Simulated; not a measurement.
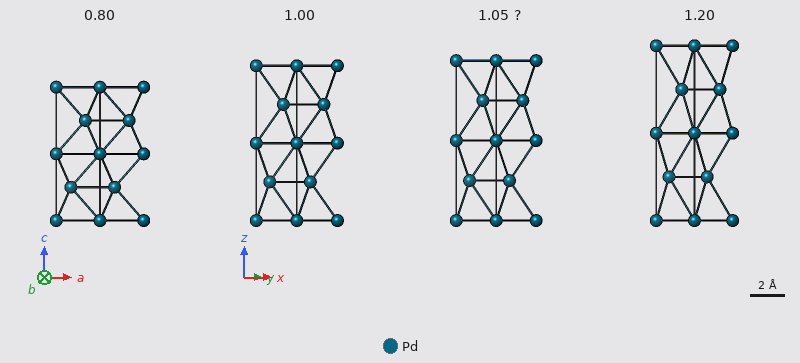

Crystalline Pd (P6_3/mmc): the ratio of the cell's length along z to its lengths across, counted as 1 for the reference, is changed at fixed volume (a c/a path), with the atoms kept at their fractional coordinates. x, y and z are the Cartesian axes of the input. Style: ball-and-stick. Shown: the cell of the calculation, repeated 2 × 2 × 1 with one cell outlined, along the b axis.

Level of theory: DFT PBE, scalar-relativistic, plane waves, PAW. Settings: plane-wave cutoff 420 eV; k-point mesh 24 × 24 × 6; occupations gaussian; smearing width 0.15 eV; no spin polarisation. Energies (free energies at the smearing named) are counted from the relaxed crystal.

```tsv
axial ratio over its reference value	E − E(ref) (meV/atom)
0.80	171.4
0.85	96.6
0.92	26.6
0.96	6.3
1.00	0.0
1.05	?
1.10	44.0
1.20	173.3
```

Q: Estimate the missing energy from the other rows, and compare with the calculation.

A: A straight line between the two neighbours gives 22.0 meV/atom. A cubic through the four nearest rows (0.96, 1.00, 1.10, 1.20) gives, with Lagrange weights, (−0.2790)(6.3) + (0.8437)(0.0) + (0.4821)(44.0) + (−0.0469)(173.3) = 11.3 meV/atom. The calculation gives 11.3 meV/atom, so the cubic is right to the digits shown and the straight line 10.7 meV/atom too high, as the curve bends upwards here.

The whole profile:

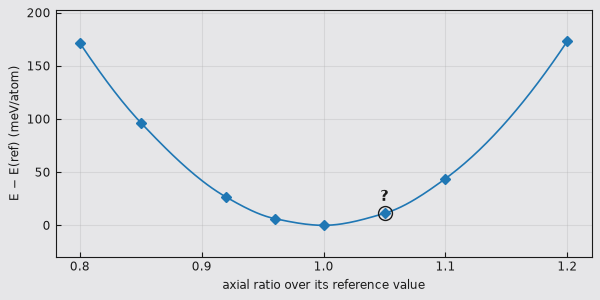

Run times: 8 of the runs behind this (PBE single point; inputs of 4 atoms) took 20 to 32 s of wall time each (median 22 s), on one thread of Arm Neoverse V2. Launch command: `dft run input.yaml --threads 1 --pin off --max-ram 2560MiB --backend cpu --events-out ev --progress --plain --runs-dir out`. The hosts were shared with other jobs. The program was a development build.
